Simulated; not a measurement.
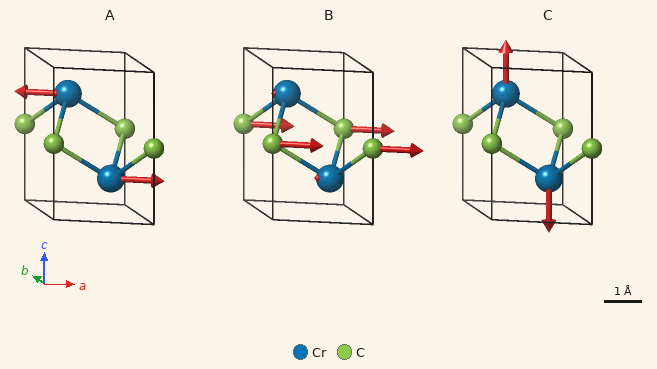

Three optical modes of crystalline Cr2C at the zone centre, in no order (one member of each degenerate set). The red arrows are the displacements of the atoms (eigenvector over the root of the mass), of arbitrary overall length and sign. The picture is a ball-and-stick view of the cell of the calculation, seen slightly off an axis.

Computed with DFT PBE, scalar-relativistic, plane waves, PAW. Set-up: plane-wave cutoff 420 eV; k-point mesh 18 × 18 × 12; occupations fermi dirac; smearing width 0.15 eV; no spin polarisation.

The frequencies depend somewhat on the k-mesh and the smearing.

Question: Rank the modes by frequency, softest first.

Answer: A (250 cm⁻¹), C (372 cm⁻¹), B (686 cm⁻¹). A, E_g: The C atoms stay at rest; all motion is along a; atoms of one kind move against one another, with no net shift of their sublattice. C, A₁g: The C atoms stay at rest; all motion is along c; atoms of one kind move against one another, with no net shift of their sublattice. B, E_u: The C sublattice moves against the Cr sublattice, along a; the kinetic energy is shared as C 90 %, Cr 10 %. The crystal is metallic in this run.

Limits of the set-up: an element that often carries a moment was run without spin polarisation.

Cost: the PBE phonon run behind this took 13 min on one thread of AMD EPYC (Zen 3), with a peak memory of 1.9 GiB. Command: `dft run input.yaml --threads 1 --pin off --max-ram 2560MiB --backend cpu --events-out ev --progress --plain --runs-dir out`. The host was shared with other jobs. The program was a development build.
